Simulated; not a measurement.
# ThH2: 6 runs along one coordinate

System: ThH2 (I4/mmm, 3 atoms in the cell).
Method: Kohn-Sham DFT of a periodic cell, PBE, all-electron LAPW, scalar-relativistic, no spin polarisation.

The 6 runs differ only in the geometry, by an even scaling of the cell at fixed fractional positions. The structure derives from an entry of the Crystallography Open Database.

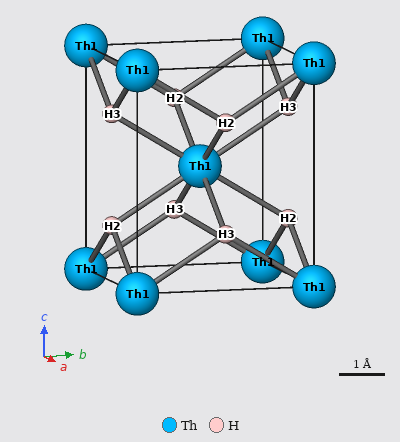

Figure 1. The structure of run 4 (ball-and-stick view of the cell 2 times as large as that of the calculation, set on its symmetry axes, seen slightly off an axis; atoms are numbered from 1 in the order of the input).

### Input of run 4
```yaml
crystal:
  lattice:
    - [-2.0635765546, 2.0635765546, 2.5316561145]
    - [2.0635765546, -2.0635765546, 2.5316561145]
    - [2.0635765546, 2.0635765546, -2.5316561145]
  atoms:
    - { symbol: Th, position: [0.0, 0.0, 0.0] }
    - { symbol: H, position: [0.25, 0.75, 0.5] }
    - { symbol: H, position: [0.75, 0.25, 0.5] }
kpoints:
  mp_grid: { grid: [9, 9, 9] }
scf:
  occupations: { method: fermi_dirac, width: 0.05 }
hamiltonian:
  xc: pbe
  pseudopotentials: { kind: all_electron, lapw: { basis_error: 0.001 } }
output:
  forces: true
  stress: true
  eigenvalues: true
```

Command:
```bash
dft run input.yaml --threads 4 --pin off --max-ram 12288MiB --backend cpu --events-out ev --progress --plain --runs-dir out
```

Lattice vectors (Å) and fractional positions of run 4:
```
  -2.063577    2.063577    2.531656
   2.063577   -2.063577    2.531656
   2.063577    2.063577   -2.531656
Th  0.000000  0.000000  0.000000
H   0.250000  0.750000  0.500000
H   0.750000  0.250000  0.500000
```

Run 2 differs from it as follows:
```diff
-    - [-2.0635765546, 2.0635765546, 2.5316561145]
-    - [2.0635765546, -2.0635765546, 2.5316561145]
-    - [2.0635765546, 2.0635765546, -2.5316561145]
+    - [-2.0362411962, 2.0362411962, 2.4981202968]
+    - [2.0362411962, -2.0362411962, 2.4981202968]
+    - [2.0362411962, 2.0362411962, -2.4981202968]
```

### Results, with one run withheld

| run | volume per atom (Å³) | free energy per atom, from the lowest run given (meV) | pressure (GPa) |
| --- | --- | --- | --- |
| 1 | 13.529 | 0.00 | 0.35 |
| 2 | 13.811 | ? | ? |
| 3 | 14.092 | 5.30 | −3.25 |
| 4 | 14.374 | 12.41 | −4.80 |
| 5 | 14.656 | 22.11 | −6.21 |
| 6 | 14.938 | 34.17 | −7.48 |

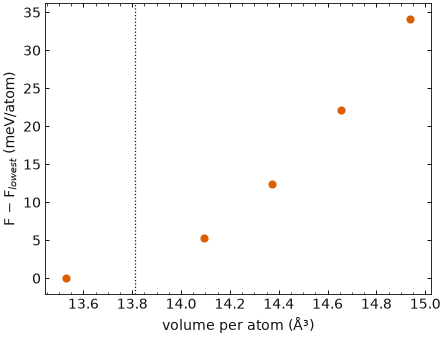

Figure 2. Free energy per atom of the runs given; the dotted line marks run 2.

Estimate the energy of run 2 from the others.

A cubic polynomial in V^(−2/3) (the Birch–Murnaghan form), fitted to the 5 runs given, misses them by under 0.01 meV per atom. With x = V^(−2/3) − 0.16971 Å⁻², it reads F = 10.374 − 3492.4 x + 2.9321e+05 x² − 1.403e+05 x³ (meV per atom). At run 2 it gives 1.08 meV per atom, and the run itself gives 1.07. The slope of the fit gives a pressure −dF/dV of −1.54 GPa there, and the run prints −1.54 GPa. The fit has its minimum at 13.579 Å³ per atom, where V d²F/dV² gives 94.1 GPa. Cell shape and fractional positions are held, so this is the stiffness under even scaling; the relaxed bulk modulus wasn't computed.

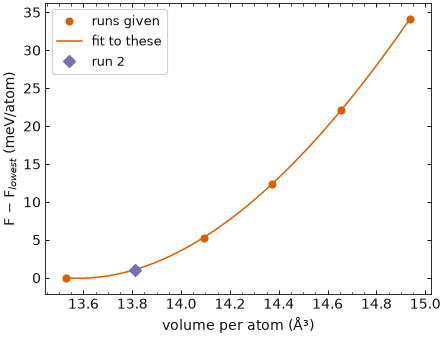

Figure 3. The fit and the withheld run.

### Output, shortened to warnings, some set-up lines, iterations and results (run 2)
```
Basis set: ecut = 187.84039174875988 eV, 257 PW (Γ), exchange–correlation at level 2
Symmetry: 16 space group operations
k-points: 75 of 729
Initial density: superposition of atomic densities (chi_scale 0.1, normalization cell, long waves kept (reshape's long-wave potential 0.00 eV rms))
[...]
SCF iter   1: F=—  HF=-719336.463790 eV  |F-HF|=—  |Δ(HF+E_count)|=         —  Δρ=4.24e-2  dr2=8.48e-1  ethr=2.65e-3  ⟨swp⟩=2.0  Hψ=10327  notcnv=0
SCF iter   2: F=—  HF=-719336.097324 eV  |F-HF|=—  |Δ(HF+E_count)|=   3.66e-1  Δρ=2.46e-2  dr2=3.10e-1  ethr=2.65e-3  ⟨swp⟩=3.0  Hψ=4951  notcnv=0
SCF iter   3: F=—  HF=-719335.981039 eV  |F-HF|=—  |Δ(HF+E_count)|=   1.16e-1  Δρ=7.26e-3  dr2=3.34e-2  ethr=9.69e-4  ⟨swp⟩=3.0  Hψ=4712  notcnv=0
SCF iter   4: F=—  HF=-719335.989341 eV  |F-HF|=—  |Δ(HF+E_count)|=         —  Δρ=1.18e-3  dr2=9.00e-4  ethr=2.85e-6  ⟨swp⟩=2.2  Hψ=7975  notcnv=0
SCF iter   5: F=—  HF=-719335.988267 eV  |F-HF|=—  |Δ(HF+E_count)|=   1.07e-3  Δρ=8.68e-4  dr2=4.97e-4  ethr=2.81e-6  ⟨swp⟩=3.1  Hψ=4745  notcnv=0
SCF iter   6: F=—  HF=-719335.988276 eV  |F-HF|=—  |Δ(HF+E_count)|=   9.50e-6  Δρ=3.91e-4  dr2=7.39e-5  ethr=1.55e-6  ⟨swp⟩=3.0  Hψ=4703  notcnv=0
SCF iter   7: F=—  HF=-719335.988283 eV  |F-HF|=—  |Δ(HF+E_count)|=   6.85e-6  Δρ=5.47e-5  dr2=2.14e-6  ethr=2.31e-7  ⟨swp⟩=3.0  Hψ=4611  notcnv=0
SCF iter   8: F=—  HF=-719335.988283 eV  |F-HF|=—  |Δ(HF+E_count)|=   3.69e-7  Δρ=2.90e-5  dr2=5.70e-7  ethr=6.69e-9  ⟨swp⟩=2.2  Hψ=4553  notcnv=0
SCF iter   9: F=-719335.988283 eV  HF=-719335.988283 eV  |F-HF|=1.43e-8  |Δ(HF+E_count)|=   1.24e-7  Δρ=8.54e-6  dr2=4.52e-8  ethr=1.78e-9  ⟨swp⟩=3.0  Hψ=4625  notcnv=0
SCF 1 converged in 9 iterations: F = -719335.988283 eV  dr2 = 4.52e-8
SCF converged after 9 iterations
Free energy (F): -719335.988283 eV
Harris-Foulkes:  -719335.988283 eV  (|F-HF|=1.43e-8)
Internal energy: -719335.980340 eV  (E = F + TS)
E sigma→0 (E₀):  -719335.984311 eV
Entropy (-TS):   -0.007943 eV (-2.648 meV/atom)
Fermi energy:    16.954351 eV
--- Per-component energies (eV) ---
  E_band       = -2170.804159
  E_kinetic    = 858917.006019
  E_xc         = -12457.450236
  E_electrostatic = -1565795.536123  (all electrons and nuclei)
  E_smearing   = -0.007943  (= −TS)
  E_closure    = 0.000000  (closes the sum)
  E_atoms      = -719320.559137  (free atoms, spherical and without spin; not in F)
  Σ components = -719335.988283   (vs F -719335.988283, Δ=0.00e0)
  Basis errors (estimates in eV, not in F): energy 5.8e-4 per atom: plane waves 5.4e-4 (3.2e-4 summed), levels above the bands 1.6e-16, relativity 9.5e-9, radial functions 4.0e-5, core shells 4.0e-7; eigenvalues (radial functions only) 1.7e-6; not estimated: angular momenta, meshes, grids; target …
--- Forces (eV/Å), atoms counted from 1 ---
  atom   1  Th    -0.00000000     0.00000000     0.00000000
  atom   2  H      0.00000000    -0.00000000     0.00000000
  atom   3  H     -0.00000000    -0.00000000     0.00000000
  max |Σ_I F_I| component: 3.79e-19 eV/Å
--- Stress (GPa, compression-positive) ---
       -1.447594       0.000000       0.000000
        0.000000      -1.447594      -0.000000
        0.000000      -0.000000      -1.710906
  P = ⅓ Tr σ = -1.5354 GPa (-15.354 kbar)
```

Notes: Spin–orbit coupling is left out, which matters for Th.

Time and hardware: 6 timed runs behind this (PBE single point; inputs of 3 atoms) took 3.8 to 4 s of wall time each (median 3.9 s), on 4 threads of Arm Neoverse V1. The hosts were shared with other jobs. The program was a development build.
